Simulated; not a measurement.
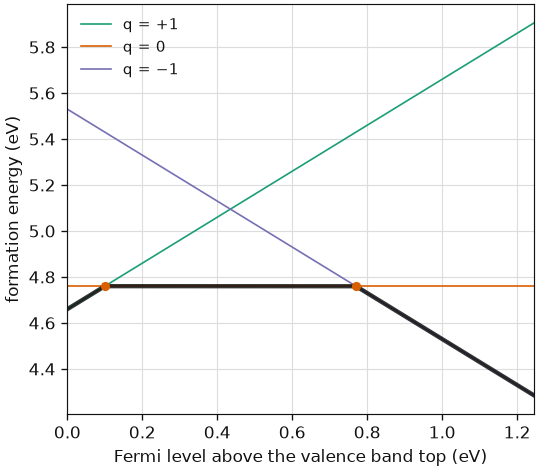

The figure shows the formation energy of each charge state against the Fermi level for substitution (removed W, added Se) in WSe₂. The thick line follows the lowest charge state; the axis spans the host's computed gap.

Starting cell:
```
CELL_PARAMETERS angstrom
3.27900 0.00000 0.00000
-1.63950 2.83970 0.00000
0.00000 0.00000 7.00560
ATOMIC_POSITIONS crystal
W 0.00000 0.00000 0.00000
Se 0.33333 0.66667 0.24060
Se 0.33333 0.66667 0.75940
```

Computed with an electronic-structure code: charge states of a point defect in a periodic supercell, each relaxed, energies over the elements' standard states with the Fermi level at the host's valence band top, point-charge and potential alignment terms added, no band filling term, levels over that top; plane waves with PAW datasets; energies extrapolated to zero smearing. Level: PBE with D3(BJ), allowed.

host atoms in supercell 36; wave cutoff 420 eV; k mesh 2×2×2; occupations Gaussian; smearing width 0.01 eV; k shift (0.5, 0.5, 0.5) (mesh steps); start displacement 0.05 Å; defect kind substitution; removed element W; added element Se; defect place (0, 0, 0) (fraction of the host cell vector); host gap 1.245 eV; static dielectric xx yy zz (14.19, 14.19, 5.3).

> Where do the charge transition levels lie?

The stable charge changes at 0.10 eV (+1/0) and 0.77 eV (0/−1) above the valence band top.

> Which charge is stable in p-type, intrinsic and n-type conditions?

Of the charges run, the lowest is +1 at the valence band top, 0 at mid-gap and −1 at the conduction band bottom, 1.25 eV higher.

Keep in mind: a crossing between the sampled k points may be missed; charged cell in a neutralising background; coarse k mesh; fractional moment from partly filled bands; narrow smearing for a metal; potential alignment in doubt; random start near the defect, other minima possible; small supercell.

Wall-clock times with 36 atoms in the input: PBE+D3(BJ) single point, 14 s on 4 threads of Intel Xeon 6975P-C (Granite Rapids); PBE+D3(BJ) relaxation (3 runs), 5 to 9.5 min each on 4 threads of Intel Xeon Platinum 8488C (Sapphire Rapids). Launch command: `dft run input.yaml --threads 4 --pin off --max-ram 10240MiB --backend cpu --events-out ev --progress --plain --runs-dir out`. Each time covers all that its run computed. The machines were shared, so the times are rough. The program was a development build.
